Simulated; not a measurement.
The coordinates of a crystal:

```cif
data_structure
_symmetry_space_group_name_H-M 'C m m 2'
_symmetry_Int_Tables_number 35
_cell_length_a 2.5077
_cell_length_b 6.6790
_cell_length_c 9.6753
_cell_angle_alpha 90.000
_cell_angle_beta 90.000
_cell_angle_gamma 90.000
_cell_volume 162.05
loop_
_atom_site_label
_atom_site_type_symbol
_atom_site_symmetry_multiplicity
_atom_site_Wyckoff_symbol
_atom_site_fract_x
_atom_site_fract_y
_atom_site_fract_z
_atom_site_occupancy
B1 B 2 a 0.00000 0.00000 0.25278 1
B2 B 2 b 0.50000 0.00000 0.92526 1
B3 B 2 a 0.00000 0.00000 0.70110 1
B4 B 2 b 0.50000 0.00000 0.47694 1
N1 N 2 a 0.00000 0.00000 0.85062 1
N2 N 2 b 0.50000 0.00000 0.62646 1
N3 N 2 a 0.00000 0.00000 0.40230 1
N4 N 2 b 0.50000 0.00000 0.17814 1
```

Q: Interpret the file: composition, symmetry and coordination.

A: Composition: BN. The structure has Cmm2 (No. 35) symmetry and a base-centred orthorhombic lattice. The cell has 16 atoms, namely 8 B, 8 N. The coordination, counted out to bonding distance, is B 2 to 3 (mean 2.8) and N 2 to 3 (mean 2.8). The bonds build BN chains along [100].

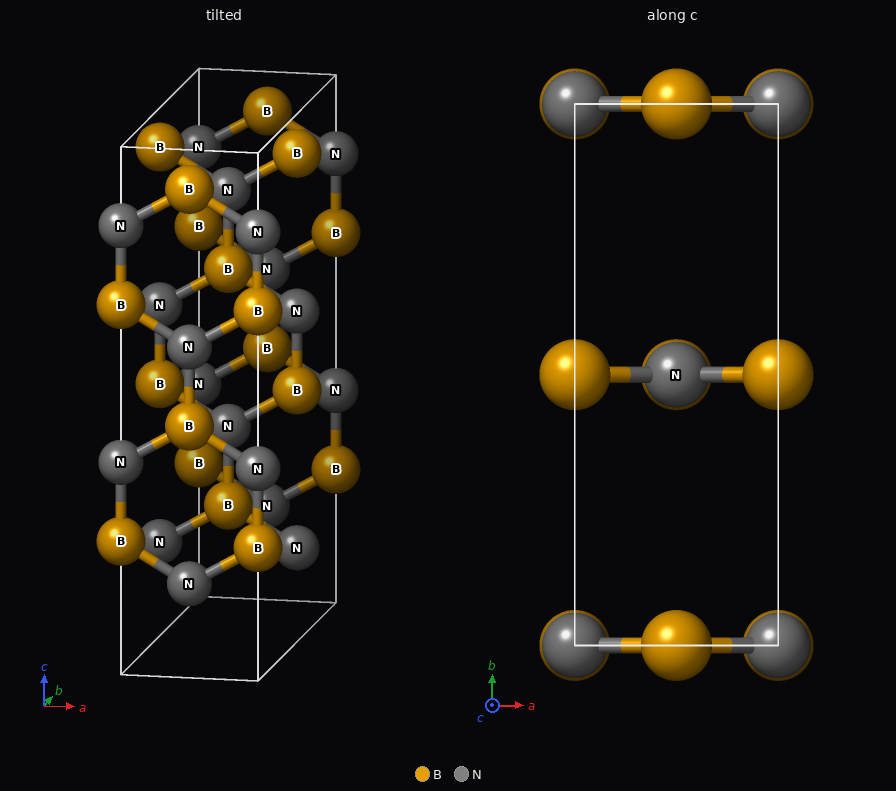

Shown here is a ball-and-stick view of the crystal, taken slightly off an axis and along the c axis. The outline marks the conventional unit cell. Colours: boron orange, nitrogen grey.

Its origin is a structure listed in the Materials Project. The crystal was then opened or pressed together across a cut. It went into a calculation with the program.

At this level of theory the cell isn't at rest (stretched, at -7 GPa and forces up to 3.5 eV/Å), so its distances can differ from those at equilibrium, the more so the softer the solid.

Time and hardware: the PBE+D3(BJ) single point behind this (8 atoms in its input) took 3 s (wall time) on 2 threads of Intel Xeon 6975P-C (Granite Rapids), with a peak memory of 0.4 GiB. Command: `dft run input.yaml --threads 2 --pin off --max-ram 5120MiB --backend cpu --events-out ev --progress --plain --runs-dir out`. The host was shared with other jobs. The program was a development build.
